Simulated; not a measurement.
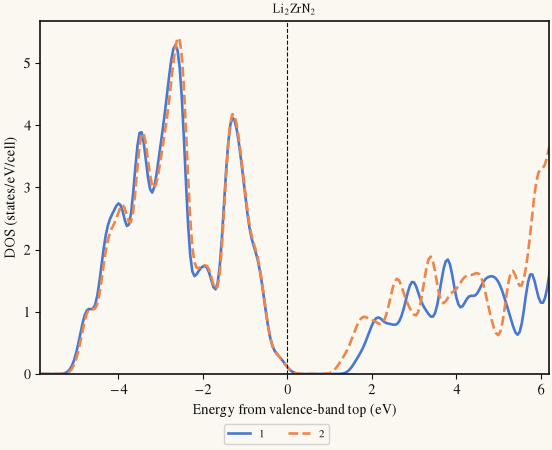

Total densities of states of Li2ZrN2, space group P-3m1 (No. 164), 5 atoms in the cell, epitaxial (xy) strain −5.8%, by two methods on the same cell. The curves are built from the levels of the k mesh with Gaussians 0.3 eV wide, which also blur the band edges. Each is counted from its own valence-band top.

Question: Which curve is which? The methods: PBE, r2SCAN.

Answer: 1 is r2SCAN; 2 is PBE. r2SCAN gives a gap of 1.55 eV and PBE gives a gap of 1.19 eV.

Settings. r2SCAN: DFT, r2SCAN, plane waves, PAW, no spin polarisation, 12×12×6 k mesh, 500 eV cutoff. PBE: DFT, PBE, plane waves, PAW, no spin polarisation, 12×12×6 k mesh, 420 eV cutoff, Fermi-Dirac smearing of 0.02 eV.

Wall-clock times with 5 atoms in the input: PBE single point, 1.8 s; r2SCAN single point, 4 s. They ran on 4 threads of Arm Neoverse V1. Each time covers all that its run computed. The hosts were shared, so the times are rough. The program was a development build.
